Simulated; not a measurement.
## Electronic structure of TiO₂ in real space

Input file:

```
crystal:
  lattice:
    - [-2.97316, 3.287369, 3.287402]
    - [2.97316, -3.287369, 3.287402]
    - [2.97316, 3.287369, -3.287402]
  atoms:
    - { symbol: Ti, position: [0.0, 0.5, 0.0] }
    - { symbol: Ti, position: [0.0, 0.0, 0.5] }
    - { symbol: Ti, position: [0.495245, 0.245245, 0.25] }
    - { symbol: Ti, position: [0.504755, 0.754755, 0.75] }
    - { symbol: O, position: [0.695081, 0.69523, 0.500149] }
    - { symbol: O, position: [0.695081, 0.194932, 0.999851] }
    - { symbol: O, position: [0.804516, 0.749617, 0.054899] }
    - { symbol: O, position: [0.194718, 0.749617, 0.445101] }
    - { symbol: O, position: [0.805282, 0.250383, 0.554899] }
    - { symbol: O, position: [0.304919, 0.805068, 0.000149] }
    - { symbol: O, position: [0.195484, 0.250383, 0.945101] }
    - { symbol: O, position: [0.304919, 0.30477, 0.499851] }
hamiltonian:
  xc: pbe
  pseudopotentials: { kind: paw }
kpoints:
  mp_grid: { grid: [2, 2, 2] }
scf:
  occupations: { method: fermi_dirac, width: 0.05 }
output:
  forces: true
  stress: true
  eigenvalues: true
  write_density: true
  write_potential: true
  elf: true
  volumetric_format: npy
```

Command:

```sh
dft run input.yaml --threads 4 --pin off --max-ram 11264MiB --backend cpu --events-out ev --progress --plain --runs-dir out
```

Below, planes, directions and counts refer to the conventional cell (a = 5.95 Å, b = 6.57 Å, c = 6.57 Å, α = 90.00°, β = 90.00°, γ = 90.00°).

Space group Imma; a cell that goes back to a database of computed crystals (as listed there, or changed since), not necessarily the ambient phase.

Level of theory: Kohn-Sham DFT of a periodic cell, PBE, built-in PAW.

The density is the valence pseudo-density of a PAW calculation; it isn't the true density close to the nuclei.

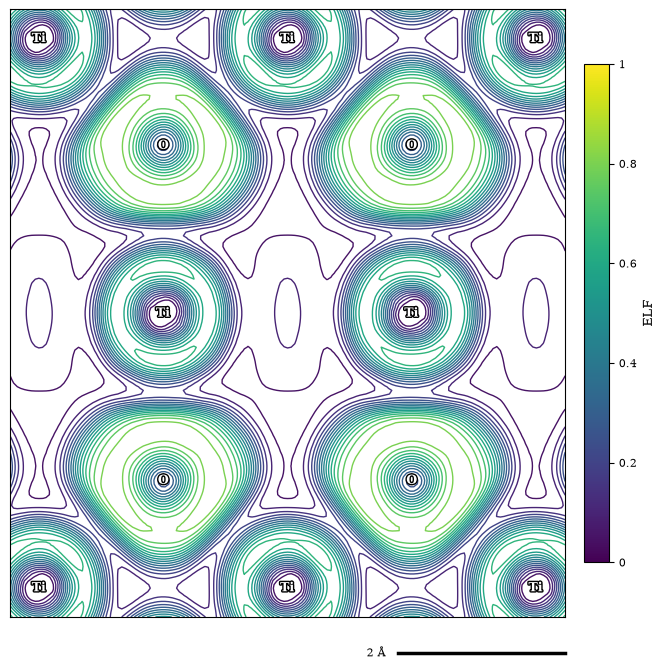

Figure 1. Electron localisation function on the (001) plane of the conventional cell.

What does the map show?

The section cuts through Ti and O sites.
Ti–O (1.96 Å): the ELF peaks at about 0.80 in the valence shell of O, 0.6 Å from its nucleus, and is about 0.20 at the midpoint (no shared electron pair shows on this line).

The features right at Ti lie inside the PAW spheres, where the map follows smoothed inner orbitals and isn't to be read closely.

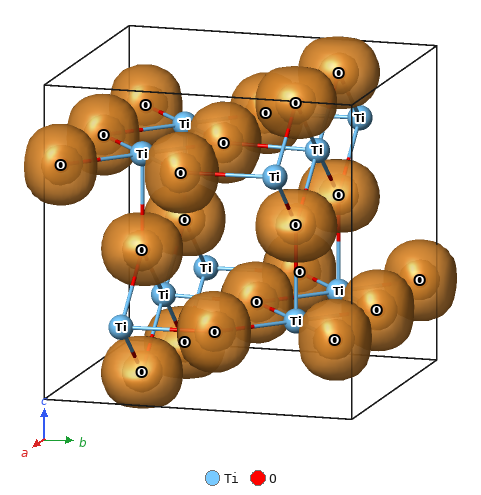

Figure 2. Isosurface of the electron localisation function at 0.75 (orange), seen slightly off an axis. Only the valence region is drawn (cores and ρ < 0.01 e/Å³ removed). Sticks mark near contacts.

Describe the localisation domains.

The surface consists of 16 regions wrapped around O (the valence shell of each), counted in one cell of 24 atoms. Any copies at cell faces, edges or corners count once. Along the contacts the grid gives the following. Ti–O (1.94 Å): the ELF peaks at about 0.80 in the valence shell of O, 0.6 Å from its nucleus, and is about 0.20 at the midpoint: no localised pair shows between them. Ti–O (1.98 Å): the ELF peaks at about 0.85 in the valence shell of O, 0.6 Å from its nucleus, and is about 0.20 at the midpoint; no localised pair shows between them.

Does the calculation make it a metal, or give it a gap?

It is gapped, with a Kohn–Sham gap of 1.8 eV at the computed k-points, an upper bound to the gap of this method.

The PBE single point behind this (12 atoms in its input) took 1.1 s (wall time) on 4 threads of Arm Neoverse V2, with a peak memory of 0.47 GiB. The host was shared, and the program was a development build.
